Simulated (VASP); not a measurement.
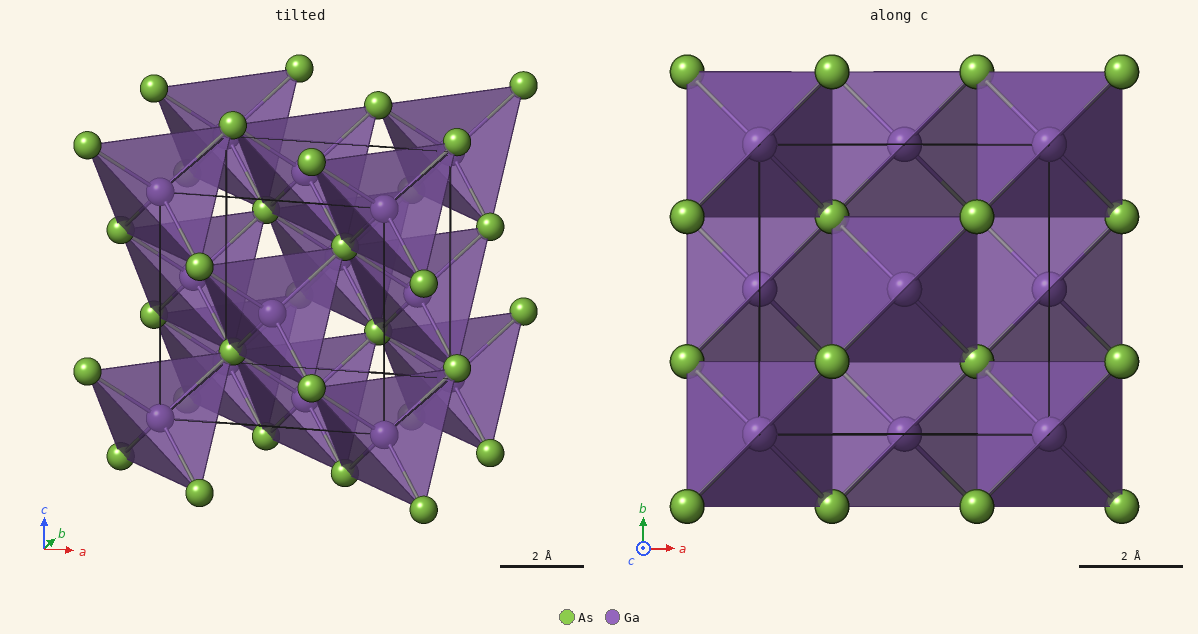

GaAs, zinc blende type, space group F-43m (No. 216), a = 5.654 Å, b = 5.654 Å, c = 5.654 Å, α = 90.00°, β = 90.00°, γ = 90.00°. This polyhedral model is shown slightly off an axis and along the c axis. Atoms at the boundary of the conventional unit cell (the box) are drawn once for each face, edge or corner they touch. A few atoms beyond the faces are included. The cell is a structure as deposited in the Crystallography Open Database.

One fixed geometry was run with a growing share of exact exchange in a hybrid functional. Alike in all runs: VASP 6.6.1; functional PBE0(alpha); VASP's PAW PBE potentials, release 64 (As, Ga_d); cutoff 520 eV; k mesh 4 × 4 × 4 on the run's cell of 2 atoms; occupations fermi-dirac, width 0.05 eV; no spin polarisation; no spin-orbit coupling.

| share of exact exchange | gap (eV) | pressure (GPa) |
| --- | --- | --- |
| 0.05 | 0.82 | 3.2 |
| 0.10 | ? | ? |
| 0.15 | 1.47 | 2.1 |
| 0.20 | 1.81 | 1.5 |
| 0.25 | 2.15 | 1.0 |
| 0.30 | 2.49 | 0.5 |
| 0.40 | 3.20 | -0.5 |
| 0.50 | 3.93 | -1.5 |

Question: How fast does the gap grow with the share, and what belongs in the row left out?

Answer: The line is gap = 0.44 eV + 6.92 eV × share, which gives 1.13 eV at 0.10. The run gave 1.14 eV and a pressure of 2.6 GPa.

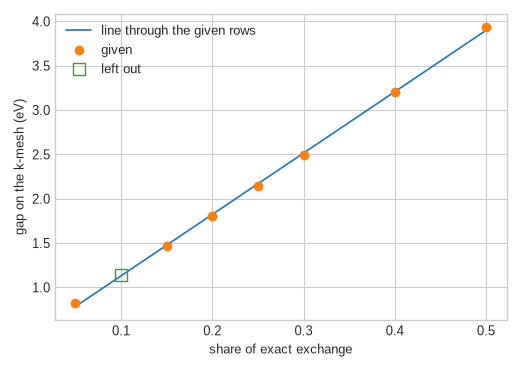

Gap against the share of exact exchange. Gaps are the least found on the k-mesh, which can miss the band edges.

Caveat: the k mesh is coarse (spacing up to 0.48 Å⁻¹), so the values aren't converged, least of all with exact exchange; the PAW data sets were made with another functional, which shifts forces and pressure a little.

Time and hardware: 8 timed runs behind this (PBE0(alpha) single point; inputs of 2 atoms) needed 3.3 to 5.1 min of wall time each (median 4.5 min), on one MPI rank of Intel Xeon Platinum 8259CL (Skylake/Cascade Lake). Launch command: `mpirun -np 1 vasp_std > vasp.out`. The hosts were shared, so the times are rough.
